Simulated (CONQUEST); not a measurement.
**CaHCl: 7 runs along one coordinate**

System: CaHCl (P4/nmm, 6 atoms in the cell).
Method: Kohn-Sham DFT of a periodic cell, PBEsol, PseudoDojo NC PBEsol, no spin polarisation (CONQUEST 1.3).

The 7 runs differ only in the geometry, by an even scaling of the cell at fixed fractional positions. The structure derives from an entry of the Crystallography Open Database.

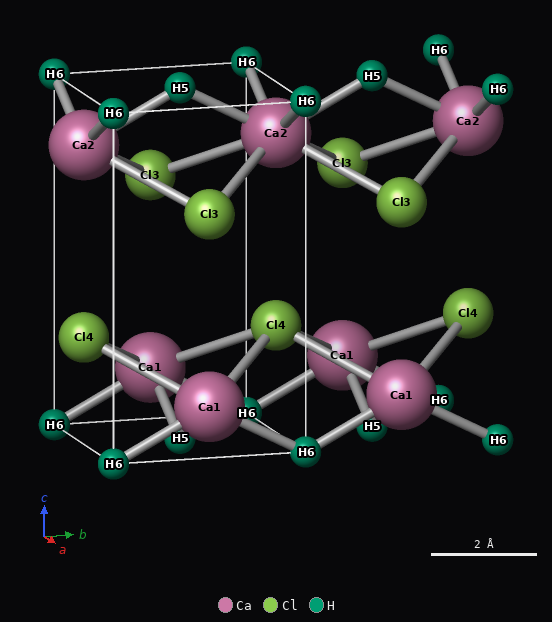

Figure 1. The structure of run 4 (ball-and-stick view of the cell of the calculation, repeated 1 × 2 × 1, seen slightly off an axis; atoms are numbered from 1 in the order of the input). An atom can appear more than once, as a periodic image.

## Input of run 4
```
IO.Title CaHCl
IO.Coordinates coords.dat
IO.FractionalAtomicCoords T
IO.Iprint 2
IO.Iprint_init 1
General.NumberOfSpecies 3
General.PseudopotentialType hamann
AtomMove.TypeOfRun static
AtomMove.FullStress T
Grid.PointsAlongX 36
Grid.PointsAlongY 36
Grid.PointsAlongZ 64
DM.SolutionMethod diagon
Diag.MPMesh T
Diag.GammaCentred T
Diag.MPMeshX 7
Diag.MPMeshY 7
Diag.MPMeshZ 4
Diag.kT 0.00183747
minE.SCTolerance 1e-6
SC.MaxIters 100
IO.AtomChargeOutput T
%block ChemicalSpeciesLabel
1 40.080 Ca
2 35.450 Cl
3 1.010 H
%endblock
```

Command:
```bash
OMP_NUM_THREADS=1 Conquest
```

Lattice vectors (Å) and fractional positions of run 4:
```
   3.851000    0.000000    0.000000
   0.000000    3.851000    0.000000
   0.000000    0.000000    6.861000
Ca  0.000000  0.500000  0.146000
Ca  0.500000  0.000000  0.854000
Cl  0.000000  0.500000  0.695000
Cl  0.500000  0.000000  0.305000
H   0.500000  0.500000  0.000000
H   0.000000  0.000000  0.000000
```

Run 6 has the same physical settings and fractional positions; its lattice vectors (Å) are:
```
   3.901677    0.000000    0.000000
   0.000000    3.901677    0.000000
   0.000000    0.000000    6.951287
```

## Results, with one run withheld

| run | volume per atom (Å³) | free energy per atom, from the lowest run given (meV) | pressure (GPa) | gap on the mesh (eV) |
| --- | --- | --- | --- | --- |
| 1 | 15.941 | 24.60 | 5.34 | 4.08 |
| 2 | 16.280 | 14.77 | 3.97 | 4.13 |
| 3 | 16.619 | 7.77 | 2.82 | 4.17 |
| 4 | 16.958 | 2.82 | 1.87 | 4.21 |
| 5 | 17.298 | 0.09 | 0.80 | 4.24 |
| 6 | 17.637 | ? | ? | ? |
| 7 | 17.976 | 0.00 | −0.83 | 4.29 |

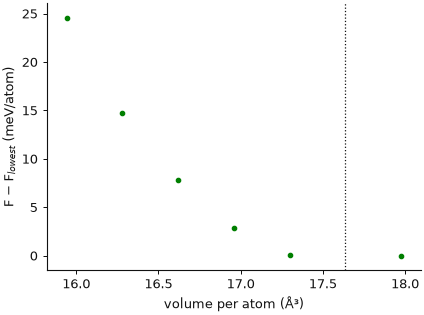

Figure 2. Free energy per atom of the runs given; the dotted line marks run 6.

Estimate the energy of run 6 from the others.

A cubic polynomial in V^(−2/3) (the Birch–Murnaghan form), fitted to the 6 runs given, misses them by at most 0.08 meV per atom. With x = V^(−2/3) − 0.15231 Å⁻², it reads F = 4.5135 + 2247.7 x + 2.4064e+05 x² + 5.2251e+05 x³ (meV per atom). At run 6 it gives −0.79 meV per atom, and the run itself gives −0.82. The slope of the fit gives a pressure −dF/dV of 0.01 GPa there, and the run prints 0.02 GPa. The fit has its minimum at 17.641 Å³ per atom, where V d²F/dV² gives 41 GPa. Cell shape and fractional positions are held, so this is the stiffness under even scaling; the relaxed bulk modulus wasn't computed and can be far lower in a crystal of layers, chains or molecules like this one. The gap on the mesh goes, without turning, from 4.08 eV in run 1 to 4.29 eV in run 7; run 6 has 4.27 eV. These are gaps of this functional on this mesh, which can miss the band edges; they aren't the measured gap.

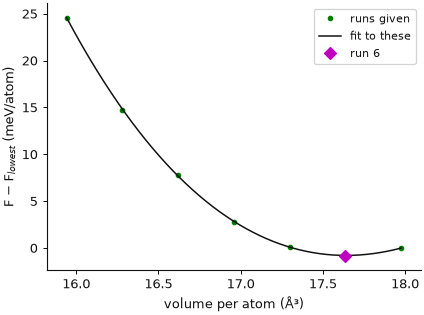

Figure 3. The fit and the withheld run.

## Some lines of the output (run 6)
```
[...]
      Using Fermi-Dirac smearing
          DFT Total Energy                 :      -111.399236400188414 Ha
          DFT Total Energy                 :      -111.443185646434799 Ha
          DFT Total Energy                 :      -111.450629508388602 Ha
          DFT Total Energy                 :      -111.453051004642163 Ha
          DFT Total Energy                 :      -111.453057988877333 Ha
          DFT Total Energy                 :      -111.453059151453417 Ha
          DFT Total Energy                 :      -111.453059165067600 Ha
          DFT Total Energy                 :      -111.453059168931347 Ha
      |* DFT total energy        =      -111.453059168931347 Ha
    force: Average pressure:      0.02412194 GPa
```

Notes: With a small basis of atomic orbitals these values can differ much from converged plane-wave results.

Timing: 7 timed runs behind this (PBEsol equation of state) took 3.1 to 3.5 min of wall time each (median 3.3 min), on one thread of AMD EPYC 7571. The hosts were shared with other jobs, which can slow a run.
